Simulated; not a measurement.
Input file:

```
crystal:
  lattice:
    - [1.2192992035, 3.9775942642, -2.4770877153]
    - [1.2192992035, 3.9775942642, 2.4770877153]
    - [4.8771968142, 0.0, 0.0]
  atoms:
    - { symbol: Cu, position: [0.2411618083, 0.4911618083, 0.0669190959] }
    - { symbol: Cu, position: [0.7411618083, 0.9911618083, 0.0669190959] }
    - { symbol: Cu, position: [0.2411618083, 0.4911618083, 0.5669190959] }
    - { symbol: Cu, position: [0.7411618083, 0.9911618083, 0.5669190959] }
    - { symbol: Cu, position: [0.2588381917, 0.0088381917, 0.4330809041] }
    - { symbol: Cu, position: [0.7588381917, 0.5088381917, 0.4330809041] }
    - { symbol: Cu, position: [0.2588381917, 0.0088381917, 0.9330809041] }
    - { symbol: Cu, position: [0.7588381917, 0.5088381917, 0.9330809041] }
basis:
  ecutwfc: 500
kpoints:
  mp_grid: { grid: [8, 8, 8] }
hamiltonian:
  xc: r2scan
scf:
  occupations: { method: gaussian, width: 0.15 }
output:
  forces: true
  stress: true
  eigenvalues: true
  write_density: true
  write_potential: true
  elf: true
  volumetric_format: npy
```

Launched as:

```sh
dft run input.yaml --threads 2 --pin off --max-ram 5120MiB --backend cpu --events-out ev --progress --plain --runs-dir out
```

Space group Cmcm; a cell that goes back to a database of computed crystals (as listed there, or changed since), not necessarily the ambient phase; computed without spin polarisation.

The calculation used an electronic-structure code, DFT r2SCAN, scalar-relativistic, plane waves, PAW.

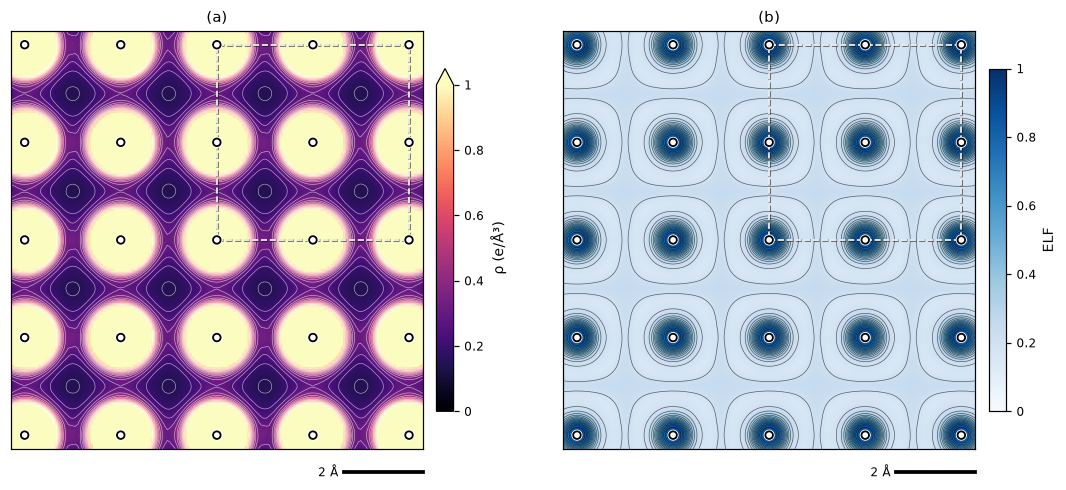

Cu. (a) valence electron density; (b) ELF on the (110) plane of the calculation cell. Circles mark the nuclei in the plane (Cu).

> Describe what can be read from this map.

The section cuts through Cu sites. Cu–Cu (2.44 Å): ρ at the midpoint is about 0.31 e/Å³; the ELF is about 0.20 at the midpoint: no shared electron pair shows on this line. Between the atoms the lowest density in this plane is 0.15 e/Å³. The features right at Cu lie inside the PAW spheres, where the map follows smoothed inner orbitals and isn't to be read closely.

The r2SCAN single point behind this (8 atoms in its input) took 40 s (wall time) on 2 threads of AMD EPYC 9R45 (Zen 5), with a peak memory of 1.4 GiB. The host was shared, and the program was a development build.
